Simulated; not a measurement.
The input:

```
crystal:
  lattice:
    - [0.0, 2.4480469255, 2.4480469255]
    - [2.4480469255, 0.0, 2.4480469255]
    - [2.4480469255, 2.4480469255, 0.0]
  atoms:
    - { symbol: "Y", position: [0.0, 0.0, 0.0] }
    - { symbol: "N", position: [0.5, 0.5, 0.5] }
kpoints:
  mp_grid: { grid: [10, 10, 10] }
  band_path:
    path:
      - [[0.0, 0.0, 0.0], [0.5, 4.325637282961e-17, 0.5], [0.625, 0.25, 0.625]]
      - [[0.375, 0.375, 0.75], [0.0, 0.0, 0.0], [0.5, 0.5, 0.5], [0.5, 0.25, 0.75], [0.5, 4.325637282961e-17, 0.5]]
    npoints: 10
hamiltonian:
  xc: pbe
scf:
  occupations: { method: fermi_dirac, width: 0.02 }
  n_extra_bands: 4
output:
  forces: true
  stress: true
  eigenvalues: true
```

System: rocksalt YN, space group Fm-3m, 2 atoms in the primitive cell, relaxed with r2SCAN.

Computed with an electronic-structure code: PBE, built-in PAW set, no spin polarisation, no spin-orbit coupling, 10×10×10 k mesh, 420 eV cutoff, Fermi-Dirac smearing of 0.02 eV.

What will the band structure look like? The path is Γ–X–U|K–Γ–L–W–X.

A semiconductor. The gap along this path is 0.20 eV and indirect, from the valence-band top at Γ to the conduction-band bottom at X; the smallest direct gap is 0.59 eV, at X. Three bands meet at the valence-band top at Γ: it is triply degenerate (spin aside).

LDA, GGA and most meta-GGA functionals understate gaps.

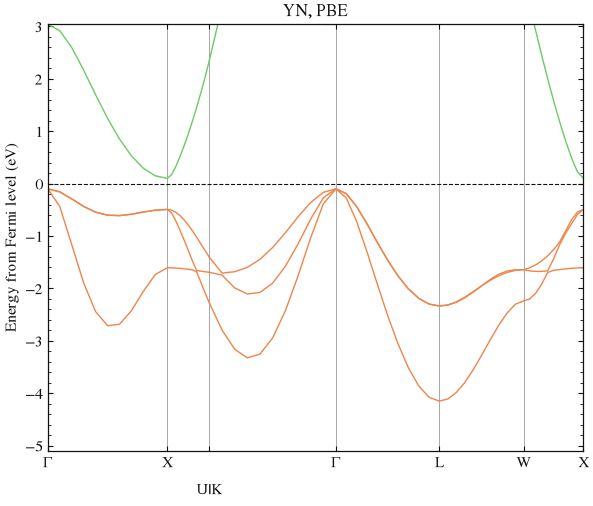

Band structure. Energies are counted from the Fermi level.

Timing: the PBE band structure behind this (2 atoms in its input) took 0.93 s of wall time on 2 threads of AMD EPYC 7R13 (Zen 3), with a peak memory of 0.43 GiB. The command was `dft run input.yaml --threads 2 --pin off --max-ram 29491MiB --backend cpu --events-out ev --progress --plain --runs-dir out`. The host was shared, and the program was a development build.
